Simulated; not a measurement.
# Run report: Ir3O, geometry relaxation (part 2 of 2)

Continued. System: Ir3O (slab, 4 atoms in the cell). Method: DFT PBE, scalar-relativistic, plane waves, PAW, PAW set soft_1, no spin polarisation; cutoff 420 eV, 12×12×1 k-mesh, Gaussian smearing of 0.1 eV. The structure derives from an entry of the Crystallography Open Database. The input holds or restrains some coordinates.

Geometry of the input (Å; fractional positions):
```
2.7368  0.0000  0.0000
-1.3684  2.3701  0.0000
0.0000  0.0000  19.8426
Ir 0.6667  0.3333  0.2016
Ir 0.3333  0.6667  0.3110
Ir 0.0000  0.0000  0.4204
O  0.1667  0.6667  0.4921
```

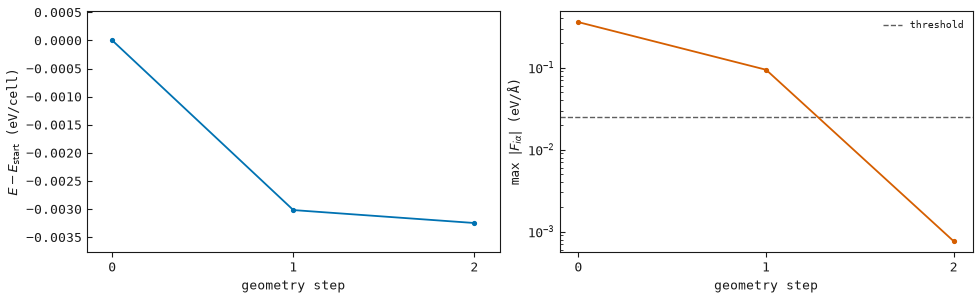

*Progress of the restrained relaxation, step by step (the first geometry is step 0 here and step 1 in the log).*

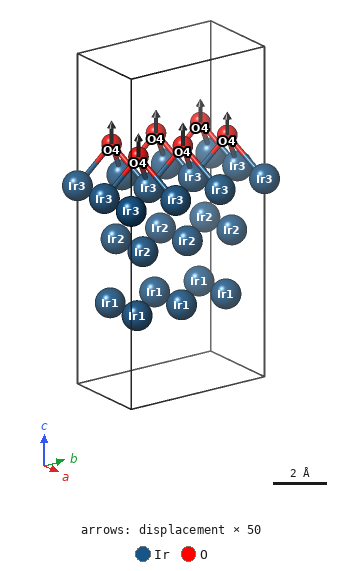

*The starting structure with the displacements as black arrows, magnified 50 times (ball-and-stick view of the 2 × 3 repeat of the cell, with the vacuum cut short, seen slightly off an axis).*

The atom that moves furthest is O4 (0.018 Å). Ir stays in place. The lattice vectors keep their values. Among the contacts that change: Ir3–O4 1.866 → 1.879 Å. After 2 geometry steps the energy has fallen by 3.2 meV per cell of the calculation. Largest force component left free by the constraints: 0.36 eV/Å at the start, 0.00076 eV/Å at the end. (Atoms are counted from 1 in the order of the input.)

```
SCF converged after 6 iterations
Free energy (F): -36373.908459 eV
Harris-Foulkes:  -36373.908459 eV  (|F-HF|=1.30e-8)
Internal energy: -36373.882606 eV  (E = F + TS)
E sigma→0 (E₀):  -36373.895532 eV
Entropy (-TS):   -0.025852 eV (-6.463 meV/atom)
Fermi energy:    4.982599 eV
Dipole field:    D = -0.090492 V/Å  (p = -0.064365 e·Å, saw-weighted, corrected)
Work function:   Φ+ = 7.2912 eV   Φ− = 5.4956 eV
Levels:          The Fermi level and band energies are counted from a zero that moves with the ramp; work functions are not
--- Per-component energies (eV) ---
  E_band       = -1333.498129
  E_kinetic    = 1783.291340
  E_local      = -65483.362299  (includes V_loc(G=0)·N_el)
  E_nonlocal   = 622.658636
  E_hartree    = 31743.151072
  E_xc         = -759.570090
  E_vxc        = -857.667154  (∫ρ·V_xc dr)
  E_paw        = -27956.804799  (= ΣΔE_a)
  E_vpaw       = -883.016197  (= ΣTr[D̂ρ^β])
  E_aug_tail   = 0.001704  (compensation charges beyond the density's cutoff)
  E_efield     = 0.002912  (sawtooth field / dipole correction)
  E_vefield    = -1.701992  (∫n·V_field dr)
  E_ewald      = 23676.748918
  E_smearing   = -0.025852  (= −TS)
  E_closure    = 0.000000  (closes the sum)
  Σ components = -36373.908459   (vs F -36373.908459, Δ=0.00e0)
--- Forces (eV/Å), atoms counted from 1 ---
  atom   1  Ir    -0.02027653     0.07509056    -0.23068702
  atom   2  Ir     0.22721387     0.04877754    -0.48150719
  atom   3  Ir    -0.72826748     0.65840196     0.71141633
  atom   4  O      0.52134580    -0.78227368     0.00076217
  max |Σ_I F_I| component: 1.57e-5 eV/Å
--- Band table (eV; the first three rows and the last of 74) ---
  k-point 0: bands = ["-88.6262", "-88.0477", "-87.4310", "-45.7367", "-45.1973", "-44.9634", "-44.8960", "-44.5826", "-44.5530", "-44.1030", "-44.0018", "-43.9850", "-14.4642", "-5.2399", "-3.6816", "-2.8465", "-0.3890", "0.0117", "0.6424", "1.0782", "1.1084", "1.3532", "1.5975", "1.8475", "2.0136", "2.6829", "3.5431", "3.7988", "3.9461", "4.4753", "4.6982", "5.1845", "5.5169", "6.3267", "10.2567"]
  k-point 1: bands = ["-88.6235", "-88.0451", "-87.4285", "-45.7321", "-45.2242", "-44.9805", "-44.8938", "-44.5983", "-44.5848", "-44.1002", "-44.0328", "-43.9988", "-14.4036", "-4.9981", "-3.4398", "-2.5980", "-0.5305", "-0.0678", "0.5232", "0.8330", "1.1951", "1.4413", "1.5680", "1.8673", "2.1600", "2.5753", "3.4285", "3.6175", "3.9841", "4.1426", "4.6178", "5.3330", "5.9639", "6.6884", "10.4384"]
  k-point 2: bands = ["-88.6162", "-88.0380", "-87.4214", "-45.7219", "-45.3024", "-45.0192", "-44.8896", "-44.6950", "-44.6144", "-44.1336", "-44.0886", "-44.0242", "-14.2390", "-4.3455", "-2.8094", "-1.9964", "-0.9310", "-0.3640", "0.2189", "0.6520", "1.1568", "1.4054", "1.6570", "2.1080", "2.2845", "2.5846", "3.0587", "3.3885", "3.9646", "4.2234", "4.7450", "5.4871", "6.2520", "7.8223", "10.9469"]
  k-point 73: bands = ["-88.5860", "-88.0086", "-87.3925", "-45.9201", "-45.4632", "-45.1218", "-45.0754", "-44.8858", "-44.6999", "-44.5060", "-44.1182", "-44.0671", "-13.6260", "-3.1554", "-2.6458", "-1.9762", "-1.5097", "-1.0942", "-0.2228", "0.6519", "0.7655", "1.9180", "2.2987", "2.8366", "4.2862", "4.6850", "5.2451", "5.6500", "5.8293", "5.9527", "6.4628", "7.4147", "8.1391", "10.2200", "11.7157"]
--- Relaxed structure (3 steps of the walk, 3 accepted, 0 SCFs on fresh bases) ---
  F+E_penalty+E_count = -36373.90845866 eV   max|allowed force component| = 7.622e-4 eV/Å
  atoms:
    - { symbol: Ir, position: [0.6666666666999999, 0.33333333330000003, 0.20158668810000002] }
    - { symbol: Ir, position: [0.33333333330000003, 0.6666666667000001, 0.3110139949] }
    - { symbol: Ir, position: [0.0, 0.0, 0.4204382718] }
    - { symbol: O, position: [0.16666666670000005, 0.6666666667000001, 0.49305269739586505] }
```

## Trajectory as extended XYZ (Å, eV, eV/Å), 3 frames, from step=1 to step=3
```
4
Lattice="2.7368 0.0000 0.0000 -1.3684 2.3701 0.0000 0.0000 0.0000 19.8426" Properties=species:S:1:pos:R:3:forces:R:3 step=1 energy=-36373.90521
Ir    1.3684    0.7900    4.0000   -0.0218   0.0755  -0.2294
Ir    0.0000    1.5801    6.1713    0.2339   0.0480  -0.5121
Ir    0.0000    0.0000    8.3426   -0.8588   0.7353   0.3832
O    -0.4561    1.5801    9.7652    0.6467  -0.8587   0.3592
4
Lattice="2.7368 0.0000 0.0000 -1.3684 2.3701 0.0000 0.0000 0.0000 19.8426" Properties=species:S:1:pos:R:3:forces:R:3 step=2 energy=-36373.90823
Ir    1.3684    0.7900    4.0000   -0.0207   0.0752  -0.2300
Ir    0.0000    1.5801    6.1713    0.2291   0.0485  -0.4901
Ir    0.0000    0.0000    8.3426   -0.7617   0.6780   0.6266
O    -0.4561    1.5801    9.7786    0.5534  -0.8017   0.0943
4
Lattice="2.7368 0.0000 0.0000 -1.3684 2.3701 0.0000 0.0000 0.0000 19.8426" Properties=species:S:1:pos:R:3:forces:R:3 step=3 energy=-36373.90846
Ir    1.3684    0.7900    4.0000   -0.0203   0.0751  -0.2307
Ir    0.0000    1.5801    6.1713    0.2272   0.0488  -0.4815
Ir    0.0000    0.0000    8.3426   -0.7283   0.6584   0.7114
O    -0.4561    1.5801    9.7834    0.5213  -0.7823   0.0008
```

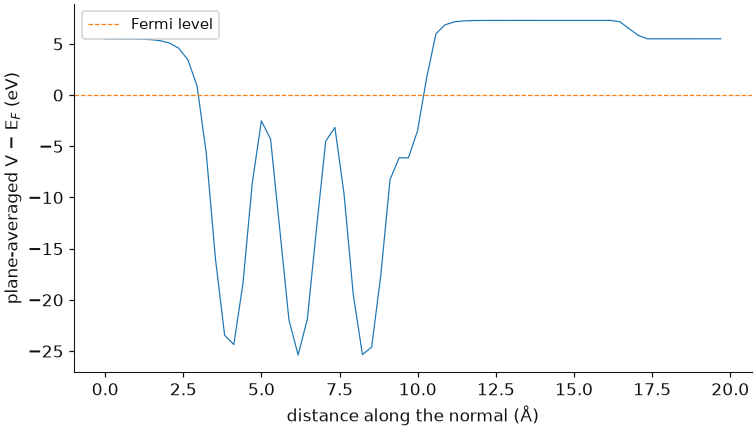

*Plane average of the electrostatic potential energy of an electron across the cell, from the Fermi level.*

The vacuum level lies 7.29 eV above the Fermi level on the upper side and 5.50 eV on the lower.

## Summary

| quantity | value |
| --- | --- |
| outcome | converged under the restraints of the input |
| electrons treated | 57 |
| free energy | −36373.9085 eV |
| work function, top face | 7.29 eV |
| work function, bottom face | 5.50 eV |
| Fermi energy | 4.983 eV |
| gap on the k-point mesh | none (metallic) |
| final volume | 128.71 Å³ |
| work function (upper face) | 7.29 eV |
| largest force (length of the vector) at the end, held atoms and coordinates included | 1.212 eV/Å |
| wall time | 100 s |
| peak memory | 0.5 GiB |

## Notes

Spin–orbit coupling is left out, which matters for Ir. The cell holds an odd number of electrons but the run has no spin polarisation.

Hardware used: one thread of Arm Neoverse V1. The host was shared with other jobs. The program was a development build.
